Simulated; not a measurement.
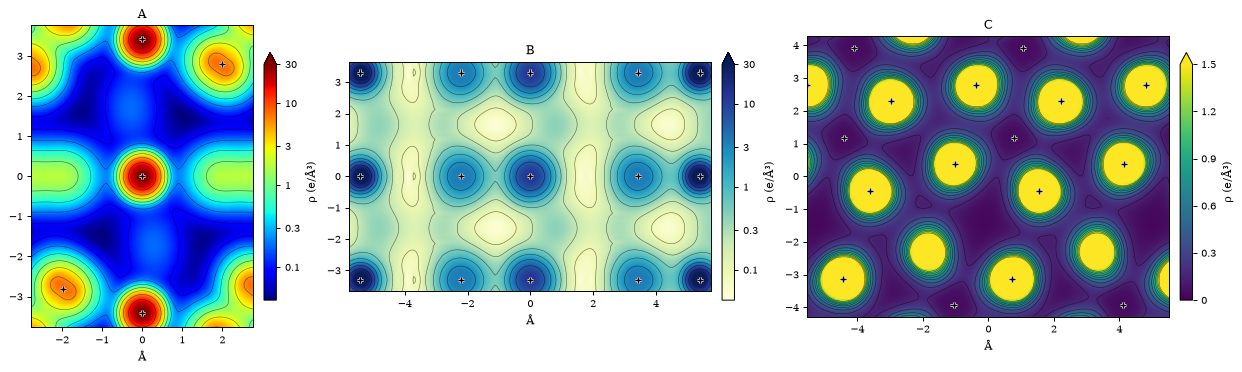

The valence pseudo-density of 3 systems, each on a plane through atoms (crosses mark nuclei in the plane).

These are results of DFT r2SCAN, scalar-relativistic, plane waves, PAW, not measurements.

System 1: MgO₂, the (101) plane of the conventional cell. Space group Pa-3; a structure from a database of computed crystals, not necessarily the ambient phase.

```
CELL_PARAMETERS angstrom
4.83417 0.00000 0.00000
0.00000 4.83417 0.00000
0.00000 0.00000 4.83417
ATOMIC_POSITIONS crystal
Mg 0.00000 0.50000 0.50000
Mg 0.50000 0.50000 0.00000
Mg 0.50000 0.00000 0.50000
Mg 0.00000 0.00000 0.00000
O 0.41117 0.08883 0.91117
O 0.08883 0.91117 0.41117
O 0.91117 0.41117 0.08883
O 0.58883 0.58883 0.58883
O 0.41117 0.41117 0.41117
O 0.08883 0.58883 0.91117
O 0.91117 0.08883 0.58883
O 0.58883 0.91117 0.08883
```

System 2: Al₂O₃, the (110) plane of the conventional cell. Space group P1; not relaxed (largest force 0.7 eV/Å).

```xyz
10
Lattice="-2.3518 4.0632 -0.0079 -2.3846 -4.0821 0.0146 2.3675 1.3552 4.3967" Properties=species:S:1:pos:R:3 pbc="T T T"
Al   -2.3488    1.3456    2.4420
Al    0.0106    2.6941    4.1460
Al   -0.0113    0.0107    1.9559
Al   -2.4025   -1.3616    0.2535
O    -0.9170    1.3584    1.1011
O    -0.7283   -1.4772    1.1172
O    -3.0851    0.1009    1.1036
O    -1.4508   -0.0279    3.3030
O    -1.6332    2.7928    3.2994
O     0.7221    1.2456    3.2952
```

System 3: InGa₃N₄, the (11̄0) plane of the conventional cell. Space group P3m1; a structure from a database of computed crystals, not necessarily the ambient phase; computed pressure about −6 GPa in this cell.

```
CELL_PARAMETERS angstrom
3.30561 0.00000 0.00000
-1.65280 2.86274 0.00000
0.00000 0.00000 10.82516
ATOMIC_POSITIONS crystal
In 0.00000 0.00000 0.99853
Ga 0.66667 0.33333 0.25949
Ga 0.66667 0.33333 0.73801
Ga 0.00000 0.00000 0.49822
N 0.66667 0.33333 0.07996
N 0.66667 0.33333 0.55597
N 0.00000 0.00000 0.31644
N 0.00000 0.00000 0.79518
```

Which map belongs to which system?

Panel A is system 1, MgO₂: the plane holds Mg and O. Mg–O (2.08 Å): ρ is about 0.36 e/Å³ halfway. Panel B is system 3, InGa₃N₄: the plane holds In, Ga and N. Ga–N (1.97 Å): ρ is about 0.71 e/Å³ halfway. Panel C is system 2, Al₂O₃: the plane holds Al and O. Al–O (1.85 Å): the density is about 0.66 e/Å³ at the midpoint.

Cost: 3 timed runs behind this (r2SCAN single point; inputs of 8 to 12 atoms) needed 38 to 85 s of wall time each, on 2 to 4 threads of Intel Xeon at 2.5 GHz (Skylake/Cascade Lake). Launch command of the longest: `dft run input.yaml --threads 2 --pin off --max-ram 5120MiB --backend cpu --events-out ev --progress --plain --runs-dir out`. The hosts were shared with other jobs. The program was a development build.
